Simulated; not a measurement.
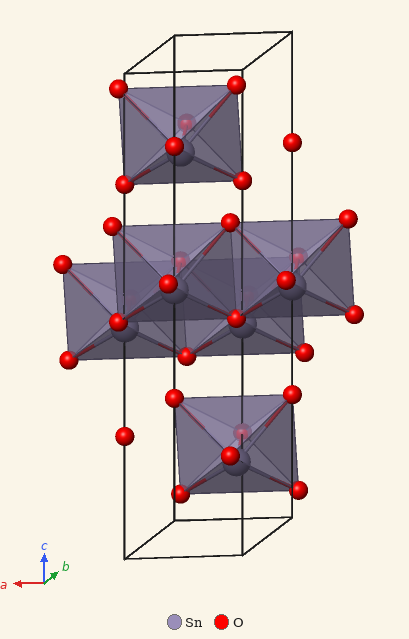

Shown here is a polyhedral view of the crystal, taken from a general direction. The frame is the conventional unit cell; atoms at its boundary are shown with their periodic copies. Some atoms of the next cells are drawn as well.

SnO2, space group R3m (No. 160), a = 3.12 Å, b = 3.12 Å, c = 13.69 Å, α = 90.00°, β = 90.00°, γ = 120.00°.

Run with DFT PBE, scalar-relativistic, plane waves, PAW and these settings: an energy cutoff of 420 eV, k-points about 0.20 Å⁻¹ apart, Gaussian smearing of 0.02 eV, no spin polarisation.

Predict the gap.

A semiconductor at this level, with a gap of 0.19 eV on the k-mesh (the true edges may lie between mesh points, so the gap can be somewhat smaller).

Would the cell expand or shrink if it could?

The computed pressure is 27.8 GPa (compressed: it would expand). The stress isn't hydrostatic: its largest component is 51.9 GPa in size.

It goes back to a structure listed in the Materials Project. The cell was then strained or its atoms displaced on purpose. It went into a calculation with the program.

At this level of theory the cell isn't at rest (compressed, at 28 GPa and forces up to 8.2 eV/Å), so its distances can differ from those at equilibrium, the more so the softer the solid.

The PBE single point behind this (3 atoms in its input) took 11 s of wall time on one thread (processor not recorded). The program was a development build.
